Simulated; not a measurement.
```
CELL_PARAMETERS angstrom
2.50643 0.00000 0.00000
-1.25321 2.17063 0.00000
0.00000 0.00000 6.61412
ATOMIC_POSITIONS crystal
B 0.33333 0.66667 0.25000
B 0.66667 0.33333 0.75000
N 0.33333 0.66667 0.75000
N 0.66667 0.33333 0.25000
```

Space group P6₃/mmc.

Computed with DFT PBE+D3(BJ), scalar-relativistic, plane waves, PAW.

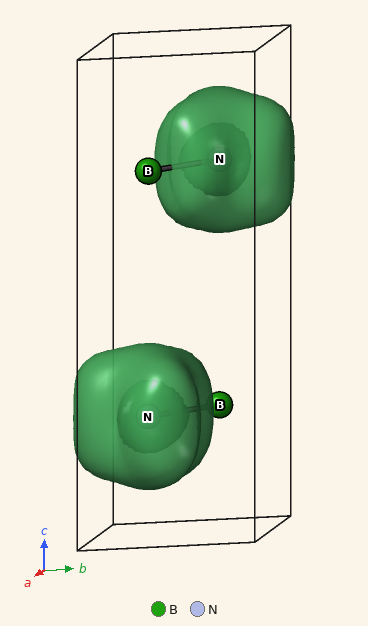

BN. Isosurface of the electron localisation function at 0.7 (green), seen slightly off an axis. Core shells and regions of very low density are left out. Sticks mark near contacts.

In a PAW calculation such maps are meaningful between the atoms, not at the nuclei.

Q: Identify the bonds, lone pairs and shells in this picture.

A: The surface consists of two regions on N in which the atom's valence shell and bonds are merged, counted in one cell of 4 atoms. Any copies at cell faces, edges or corners count once.

Values along the shortest contacts:
B–N (1.45 Å): the ELF peaks at about 0.95 between the atoms; a polar covalent bond.

Q: Metal or insulator at this level of theory?

A: It is gapped, with a Kohn–Sham gap of 4.3 eV on the k-point mesh, an upper bound to the gap of this method.

Timing: a run of the PBE+D3(BJ) cell relaxation behind this (4 atoms in its input) took 16 s on one thread of Arm Neoverse N1. Launch command: `dft run input.yaml --threads 1 --pin off --max-ram 2560MiB --backend cpu --events-out ev --progress --plain --runs-dir out`. The host was shared, so the time is rough. The program was a development build.
